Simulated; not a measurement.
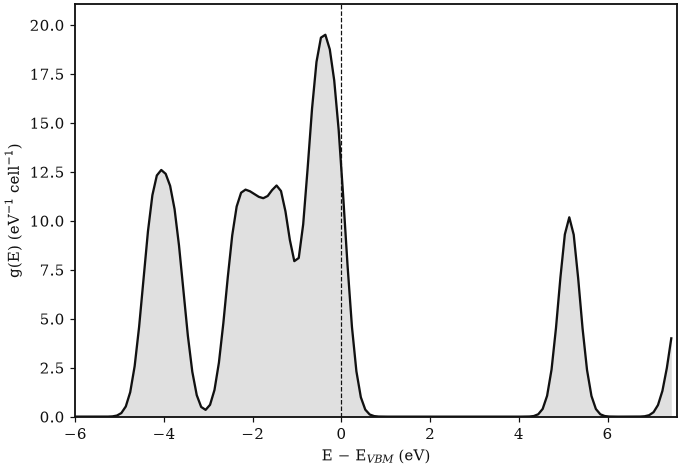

Density of states. Energies are counted from the top of the valence band. The DOS curve is built from the levels of the k mesh with Gaussians 0.55 eV wide, which also blur the band edges; ripples of that width can come from the mesh.

Structure: Cs2TiF6, space group P-3m1, 9 atoms in the cell, relaxed with r2SCAN; a = 6.205 Å, c = 4.974 Å (hexagonal axes).

Computed with an electronic-structure code: PBE, built-in PAW set, no spin polarisation, no spin-orbit coupling, 6×6×6 k mesh, 420 eV cutoff.

Is there a gap at the Fermi level, and how wide?

Answer. There is a gap; over the k points computed it is 5.08 eV (direct to within 0.02 eV).

Where is the tallest peak of the filled states in the window?

Answer. Within the window shown, the tallest peak of the filled states lies 0.4 eV under the valence-band top, at about 19 states per eV and cell.

LDA, GGA and most meta-GGA functionals understate gaps.

Timing: the PBE band structure behind this (9 atoms in its input) needed 13 s of wall time on 2 threads (processor not recorded). The command was `dft run input.yaml --threads 2 --pin off --max-ram 29491MiB --backend cpu --events-out ev --progress --plain --runs-dir out`. The program was a development build.
